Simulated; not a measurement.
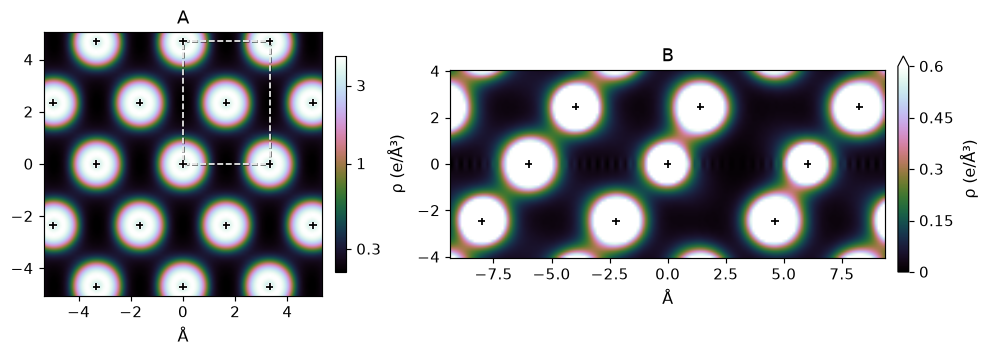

The valence pseudo-density of 2 systems, each on a plane through atoms (crosses mark nuclei in the plane).

The calculation used DFT PBE, scalar-relativistic, plane waves, PAW.

System 1: Ta, the (11̄0) plane of the conventional cell. Space group Im-3m; computed without spin polarisation.

```xyz
2
Lattice="3.3218 0.0000 0.0000 0.0000 3.3218 0.0000 0.0000 0.0000 3.3218" Properties=species:S:1:pos:R:3 pbc="T T T"
Ta    0.0000    0.0000    0.0000
Ta    1.6609    1.6609    1.6609
```

System 2: Ge₂Sb₂Te₅, the (110) plane of the conventional cell. Space group P-3m1; a cell that goes back to a database of computed crystals (as listed there, or changed since), not necessarily the ambient phase.

```xyz
9
Lattice="4.2683 0.0000 0.0000 -2.1341 3.6965 0.0000 0.0000 0.0000 18.0055" Properties=species:S:1:pos:R:3 pbc="T T T"
Ge    0.0000    0.0000    5.9865
Ge    0.0000    0.0000   12.0190
Sb    0.0000    2.4643    2.0244
Sb    2.1342    1.2321   15.9811
Te    0.0000    0.0000    0.0000
Te    0.0000    2.4643   14.2387
Te    2.1342    1.2321    3.7667
Te    0.0000    2.4643    7.3992
Te    2.1342    1.2321   10.6063
```

### Which map belongs to which system?

Panel A is system 1, Ta: the plane holds Ta. Ta–Ta (2.88 Å): ρ at the midpoint is about 0.3 e/Å³. Panel B is system 2, Ge₂Sb₂Te₅: the plane holds Ge, Sb and Te. Ge–Te (2.84 Å): ρ is about 0.35 e/Å³ halfway.

Of two timed runs behind this (PBE cell relaxation), the shorter took 9.4 s of wall time and the longer 62 s, on 1 to 4 threads of AMD EPYC 7R43 (Zen 3). Launch command of the longer: `dft run input.yaml --threads 4 --pin off --max-ram 9216MiB --backend cpu --events-out ev --progress --plain --runs-dir out`. The hosts were shared, so the times are rough. The program was a development build.
